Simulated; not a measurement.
## Density-of-states calculation of GeSe2 (part 2 of 2)

GeSe2 (6 atoms in the cell); DFT HSE06 form with exact-exchange fraction 0.1, scalar-relativistic, plane waves, PAW, no spin polarisation; cutoff 420 eV, 4×4×4 k-mesh, Gaussian smearing of 0.05 eV. The structure derives from an entry of the Crystallography Open Database.

Output, continued
```
  k-point 0: bands = ["-41.8800", "-41.8798", "-41.8795", "-41.8795", "-41.8765", "-41.8763", "-41.8763", "-41.8762", "-41.7240", "-41.7236", "-41.7236", "-41.7235", "-41.6775", "-41.6774", "-41.6772", "-41.6772", "-41.6440", "-41.6439", "-41.6439", "-41.6438", "-19.2175", "-19.2109", "-19.2109", "-19.2054", "-19.1960", "-19.1960", "-19.1747", "-19.1733", "-19.1695", "-19.1687", "-8.0966", "-5.8430", "-5.8430", "-5.5765", "-2.4308", "0.2380", "2.4086", "2.4086", "2.8488", "3.0123", "4.0878", "4.6316", "4.6316", "6.7971", "6.7971", "7.0600", "8.8776", "8.9603", "9.2667", "11.5399", "11.5399", "11.7729", "13.4362", "13.4362", "14.7403", "15.2719", "15.4331", "16.3370", "16.4230", "16.4230", "18.4742", "18.7691", "19.4756", "19.6004", "19.7741"]
  k-point 1: bands = ["-41.8799", "-41.8798", "-41.8796", "-41.8795", "-41.8765", "-41.8763", "-41.8763", "-41.8762", "-41.7239", "-41.7236", "-41.7236", "-41.7236", "-41.6775", "-41.6774", "-41.6772", "-41.6772", "-41.6440", "-41.6439", "-41.6438", "-41.6438", "-19.2169", "-19.2120", "-19.2085", "-19.2046", "-19.1979", "-19.1978", "-19.1739", "-19.1722", "-19.1702", "-19.1690", "-7.7326", "-6.2367", "-6.0427", "-5.6925", "-2.0282", "-0.2333", "2.2548", "2.7630", "2.7983", "3.6362", "4.4902", "4.6133", "5.0444", "5.8031", "6.1644", "6.6946", "9.2421", "9.5179", "10.8699", "11.4612", "11.8488", "12.1055", "12.3503", "13.5048", "14.7779", "15.2231", "16.0254", "16.1001", "16.5862", "16.7588", "17.2560", "17.4887", "17.5898", "18.8521", "19.0759"]
  k-point 2: bands = ["-41.8797", "-41.8797", "-41.8796", "-41.8796", "-41.8764", "-41.8764", "-41.8762", "-41.8762", "-41.7237", "-41.7237", "-41.7236", "-41.7236", "-41.6773", "-41.6773", "-41.6773", "-41.6773", "-41.6440", "-41.6440", "-41.6438", "-41.6438", "-19.2149", "-19.2145", "-19.2041", "-19.2034", "-19.2011", "-19.2007", "-19.1724", "-19.1716", "-19.1705", "-19.1698", "-6.9180", "-6.9179", "-6.0826", "-6.0824", "-1.2404", "-1.2403", "2.4423", "2.4432", "3.3989", "3.3992", "4.7717", "4.7733", "5.9356", "5.9391", "6.7091", "6.7102", "8.7430", "8.7467", "10.9033", "10.9092", "11.9446", "11.9469", "12.9146", "12.9188", "15.3681", "15.3753", "15.5952", "15.5992", "16.1962", "16.1993", "17.0761", "17.0796", "17.7835", "17.7838", "19.4448"]
  k-point 13: bands = ["-41.8799", "-41.8799", "-41.8795", "-41.8795", "-41.8763", "-41.8763", "-41.8763", "-41.8763", "-41.7237", "-41.7237", "-41.7236", "-41.7236", "-41.6775", "-41.6775", "-41.6772", "-41.6772", "-41.6439", "-41.6439", "-41.6439", "-41.6439", "-19.2133", "-19.2133", "-19.2118", "-19.2110", "-19.1934", "-19.1934", "-19.1744", "-19.1742", "-19.1690", "-19.1689", "-7.1344", "-7.1314", "-5.8945", "-5.8945", "-1.0389", "-1.0367", "3.1198", "3.1198", "3.9882", "3.9903", "4.7156", "4.7156", "4.7764", "4.7788", "6.2313", "6.2313", "8.3549", "8.3568", "9.6043", "9.6043", "11.2851", "11.2863", "13.3635", "13.3694", "14.3873", "14.3873", "16.3099", "16.3099", "16.9965", "17.0052", "19.0903", "19.0932", "19.7203", "19.7220", "20.6411"]
--- Löwdin populations: 6 sites ---
  site symbol       q [e]
     0     Ge     13.5693
     1     Ge     13.5690
     2     Se     16.1436
     3     Se     16.1436
     4     Se     16.1436
     5     Se     16.1436
  spilling = 0.003125 (of n_electrons = 92.000000)
```

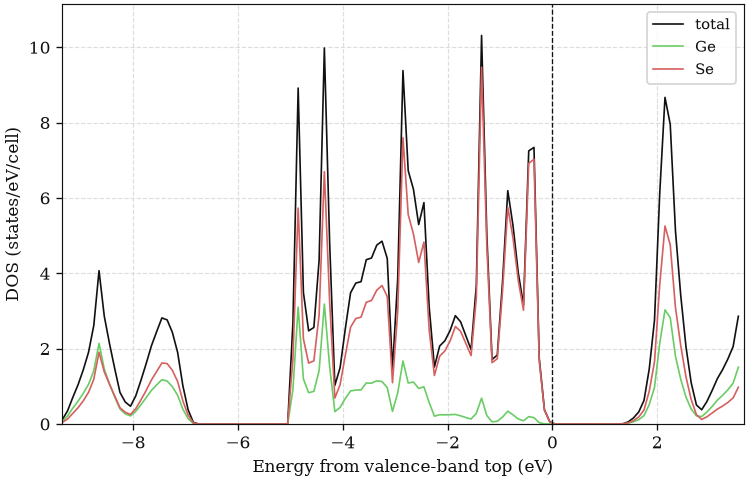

Density of states (projected on Löwdin-orthogonalised atomic shells), with energies from the valence-band top. There is a gap of 1.29 eV on the k-point mesh.

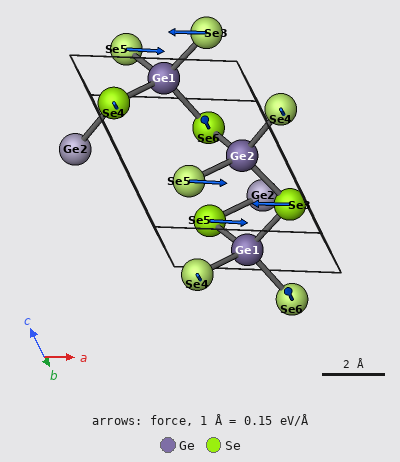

Forces on the atoms as blue arrows (ball-and-stick view of the reduced cell, seen at an oblique angle; neighbours outside the cell are drawn fainter; atoms are numbered from 1 in the order of the input). The largest act on all 4 Se atoms (0.19 eV/Å). The geometry is not a stationary point of this energy.

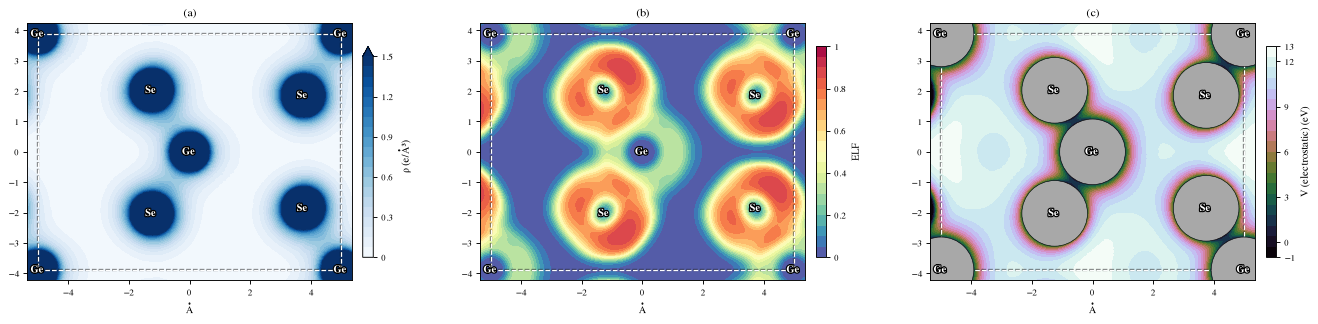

(a) valence charge density (pseudo); (b) electron localisation function; (c) electrostatic potential energy of an electron on the (11̄0) plane of the conventional cell. Grey discs, where drawn, cover atomic cores. Atoms in the plane: Ge and Se. Ge–Se (2.38 Å): ρ at the midpoint is about 0.61 e/Å³; the ELF is about 0.75 at the midpoint. Away from the nuclei the density in this plane falls to 0.02 e/Å³ at its lowest. Outside the cores the potential energy rises away from the atoms and is highest about 2.2 Å from the nearest atoms; outside the discs it spans about 13 eV, and its zero is arbitrary. In a PAW calculation such maps are meaningful between the atoms, not at the nuclei.

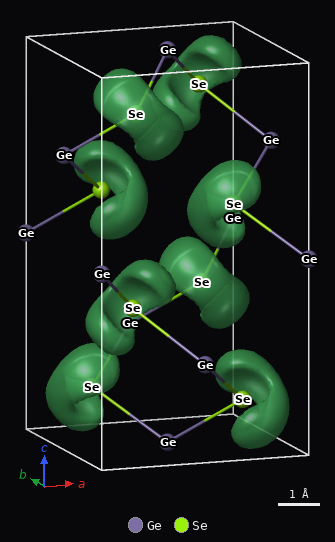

Isosurface of the ELF at 0.8 (green), seen slightly off an axis. Core shells and regions of very low density are left out. Sticks mark near contacts. The outline is the cell set on symmetry axes. Profiles from the grid: Ge–Se (2.38 Å): the ELF is about 0.75 at the midpoint.

The run was set up as follows.

Input
```yaml
crystal:
  lattice:
    - [-2.7479641805, 2.7479641805, 4.9892818975]
    - [2.7479641805, -2.7479641805, 4.9892818975]
    - [2.7479641805, 2.7479641805, -4.9892818975]
  atoms:
    - { symbol: Ge, position: [0.5, 0.5, 0.0] }
    - { symbol: Ge, position: [0.25, 0.75, 0.5] }
    - { symbol: Se, position: [0.3751885908, 0.896481717, 0.0215041914] }
    - { symbol: Se, position: [0.103518283, 0.1250224744, 0.4787068738] }
    - { symbol: Se, position: [0.8749775256, 0.3536843994, 0.9784958086] }
    - { symbol: Se, position: [0.6463156005, 0.6248114092, 0.5212931262] }
basis:
  ecutwfc: 420
  ecutrho_ratio: 4
kpoints:
  mp_grid: { grid: [4, 4, 4] }
hamiltonian:
  xc: { preset: hse06, exx: { coeff: 0.1, omega: 0.20787 } }
scf:
  occupations: { method: gaussian, width: 0.05 }
  n_extra_bands: 19
output:
  forces: true
  stress: true
  eigenvalues: true
  populations: true
  dos: { projected: true, de: 0.02 }
  write_density: true
  write_potential: true
  elf: true
  volumetric_format: npy
```

Launched with:
```bash
dft run input.yaml --threads 4 --pin off --max-ram 8192MiB --backend cpu --events-out ev --progress --plain --runs-dir out
```

Summary

| quantity | value |
| --- | --- |
| outcome | converged |
| space group (tolerance 0.01 Å) | I-42d (122) |
| electrons treated | 92 |
| free energy | −30470.6246 eV |
| Fermi energy | 7.707 eV |
| gap on the k-point mesh | 1.29 eV |
| pressure | 2.39 GPa |
| largest force (length of the vector) | 0.192 eV/Å |
| hardware | 4 threads of Arm Neoverse V1, 24 GiB of memory available, shared host |
| wall time | 69 s (CPU time 4.3 min) |
| peak memory | 2.7 GiB |

Remarks

The program warns: the exchange loop's threshold is looser than advised for the stress; the SCF threshold is looser than advised for the printed stress.
